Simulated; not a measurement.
Consider WC.

```cif
data_structure
_symmetry_space_group_name_H-M 'P 1'
_symmetry_Int_Tables_number 1
_cell_length_a 2.8366
_cell_length_b 2.9065
_cell_length_c 5.0342
_cell_angle_alpha 90.000
_cell_angle_beta 90.000
_cell_angle_gamma 90.000
_cell_volume 41.50
loop_
_atom_site_label
_atom_site_type_symbol
_atom_site_fract_x
_atom_site_fract_y
_atom_site_fract_z
_atom_site_occupancy
W1 W 0.00000 0.00000 0.00598 1
W2 W 0.00000 0.50000 0.50598 1
C1 C 0.49827 0.50000 0.16748 1
C2 C 0.49827 0.00000 0.66748 1
```

Space group Amm2 (the symbol depends on the tolerance); changed on purpose from its base cell (atoms moved at random by about 0.02 A); not relaxed (largest force 0.4 eV/Å); computed pressure about −4 GPa in this cell; the program warned that a starting moment wasn't kept.

Method: Kohn-Sham DFT of a periodic cell, PBEsol, spin-orbit coupling, built-in PAW.

What can the converged valence pseudo-density and electron localisation function tell about the bonding?

Answer. W–C (2.21 Å): ρ at the midpoint is about 0.65 e/Å³; the ELF peaks at about 0.80 in the valence shell of C, 0.7 Å from its nucleus, and is about 0.30 at the midpoint.
W–W (2.84 Å): ρ at the midpoint is about 0.37 e/Å³; the ELF is about 0.30 at the midpoint.

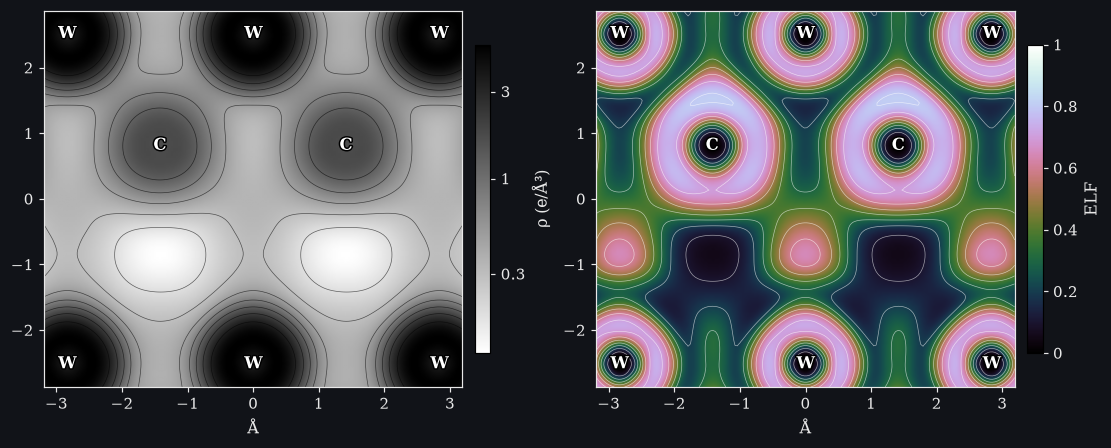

Computed valence pseudo-density and electron localisation function on the (010) plane of the conventional cell, in this order. 

Core electrons are frozen (PAW), and the valence fields are smoothed inside the atomic spheres.

Timing: the PBEsol band structure with spin-orbit coupling behind this (2 atoms in its input) took 1.8 min (wall time) on one thread of Arm Neoverse V2, with a peak memory of 0.68 GiB. The command was `dft run input.yaml --threads 1 --pin off --max-ram 2560MiB --backend cpu --events-out ev --progress --plain --runs-dir out`. The host was shared with other jobs. The program was a development build.
